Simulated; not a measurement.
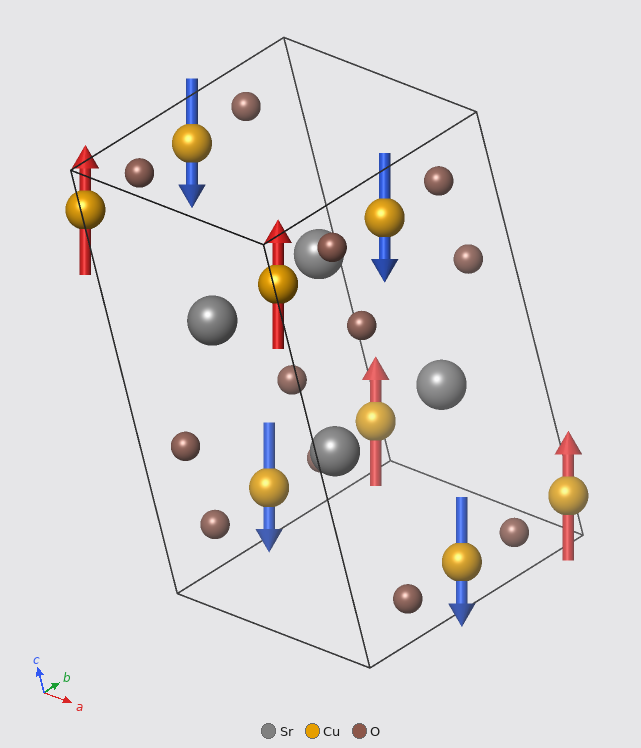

View slightly off an axis, drawn as a spheres-only model. The frame is the cell (the run's own, in a reduced setting); atoms at its boundary are shown with their periodic copies. Arrows are the site magnetic moments above 0.25 μB (those induced on non-metal atoms are left out); longer means larger, and red and blue are up and down (without spin-orbit coupling the axis itself is arbitrary).

This is the lowest state found for SrCuO2. Electronic-structure method: DFT, PAW plane waves, PBE+U. Parameters: a kinetic-energy cutoff of 420 eV, k-points about 0.32 Å⁻¹ apart, Fermi-Dirac smearing of 0.1 eV, U_eff = 3.66 eV on Cu d, collinear spins.

Characterise the magnetic order.

Answer. Antiferromagnetic (within this cell). Site moments: 2 Cu +0.5 μB and 2 Cu −0.5 μB. The net spin moment of the whole cell is 0.0 μB.

Provenance: an entry, possibly a prediction, of the Crystallography Open Database, scaled to 103.0 % of the listed volume; not relaxed. A calculation with the program used it as input.

At this level of theory the cell isn't at rest (force components up to 2.3 eV/Å), so its distances can differ from those at equilibrium, the more so the softer the solid, and its magnetic state may change on relaxation.

Cost: the run behind this (16 atoms in its input) took 7.9 min (wall time) on 2 threads (processor not recorded). The program was a development build.
